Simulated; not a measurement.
Cr$_{2}$O$_{3}$

```
Cr O
1.0
     4.95800    0.00000    0.00000
    -2.47900    4.29375    0.00000
     0.00000    0.00000   13.59000
Cr O
12 18
Direct
  0.33333 0.66667 0.26847
  0.00000 0.00000 0.60180
  0.66667 0.33333 0.93513
  0.33333 0.66667 0.06487
  0.00000 0.00000 0.39820
  0.66667 0.33333 0.73153
  0.66667 0.33333 0.23153
  0.33333 0.66667 0.56487
  0.00000 0.00000 0.89820
  0.00000 0.00000 0.10180
  0.66667 0.33333 0.43513
  0.33333 0.66667 0.76847
  0.65273 0.66667 0.16667
  0.31940 0.00000 0.50000
  0.98607 0.33333 0.83333
  0.33333 0.98607 0.16667
  0.00000 0.31940 0.50000
  0.66667 0.65273 0.83333
  0.01393 0.34727 0.16667
  0.68060 0.68060 0.50000
  0.34727 0.01393 0.83333
  0.68060 0.00000 0.00000
  0.34727 0.33333 0.33333
  0.01393 0.66667 0.66667
  0.00000 0.68060 0.00000
  0.66667 0.01393 0.33333
  0.33333 0.34727 0.66667
  0.31940 0.31940 0.00000
  0.98607 0.65273 0.33333
  0.65273 0.98607 0.66667
```

Space group R-3c (the run itself found R32); not relaxed (largest force 1.2 eV/Å); computed pressure about 3 GPa in this cell; spin-polarised.

These are results of an electronic-structure code, DFT, PBE, PAW, plane waves, scalar-relativistic, not measurements.

The density is the valence pseudo-density of a PAW calculation; it isn't the true density close to the nuclei.

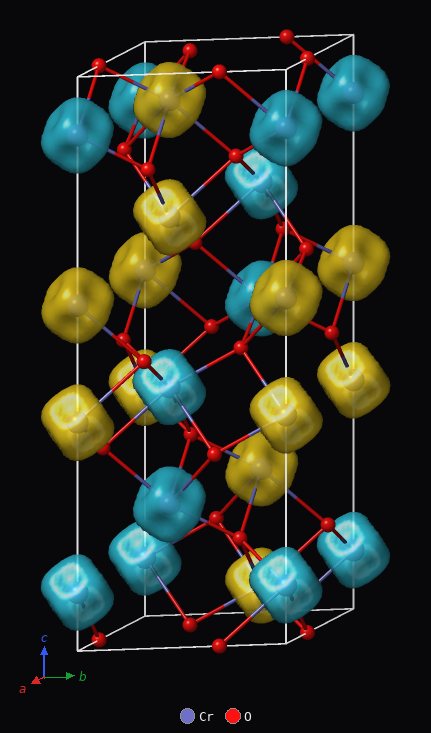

Figure 1. Isosurfaces of the spin density (up minus down) at +0.3 (yellow) and −0.3 e/Å³ (cyan), seen slightly off an axis. Sticks mark near contacts.

### Where is the spin, and how is it ordered?

The largest spin moments sit on Cr: +2.2 μB (×6) and −2.2 μB (×6) in one cell of 30 atoms: antiferromagnetic in this solution, which needn't be the ground state, with nearest magnetic neighbours parallel and the sign changing further off. The cell of the calculation (10 atoms) carries 0.0 μB of net spin moment.

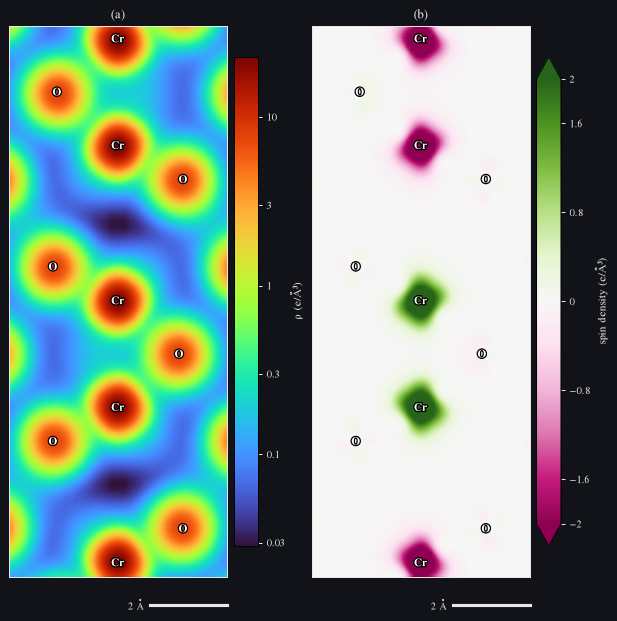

Figure 2. (a) valence charge density (pseudo); (b) magnetisation density (up minus down) on the (100) plane of the cell of the magnetic structure.

### What does the map show?

- Atoms in the plane: Cr and O.
- Cr–O (1.90 Å): the density is about 0.75 e/Å³ at the midpoint.
- Cr–O (2.10 Å): ρ at the midpoint is about 0.46 e/Å³.
- Between the atoms the lowest density in this plane is 0.03 e/Å³.

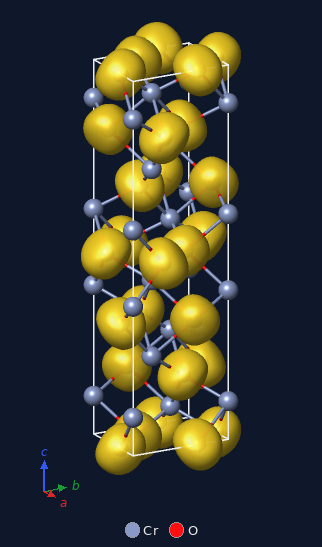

Figure 3. Isosurface of the electron localisation function at 0.6 (yellow), seen slightly off an axis. Core shells and regions of very low density are left out. Sticks mark near contacts.

### What do the ELF domains correspond to?

The ELF exceeds this value in 18 regions wrapped around O (the valence shell of each), counted in one cell of 30 atoms. Regions shared between cells count once. Profiles from the grid: Cr–O (1.90 Å): the ELF peaks at about 0.85 in the valence shell of O, 0.6 Å from its nucleus, and is about 0.20 at the midpoint: no localised pair shows between them. Cr–O (2.10 Å): the ELF peaks at about 0.85 in the valence shell of O, 0.7 Å from its nucleus, and is about 0.15 at the midpoint; no shared electron pair shows on this line.

### Metal or insulator at this level of theory?

It is gapped, with a Kohn–Sham gap of 0.80 eV on the k-point mesh, an upper bound to the gap of this method.

Run time: the run behind this (10 atoms in its input) took 6 s of wall time on 4 threads (processor not recorded). The command was `dft run input.yaml --threads 4 --pin off --max-ram 9216MiB --backend cpu --events-out ev --progress --plain --runs-dir out`. The program was a development build.
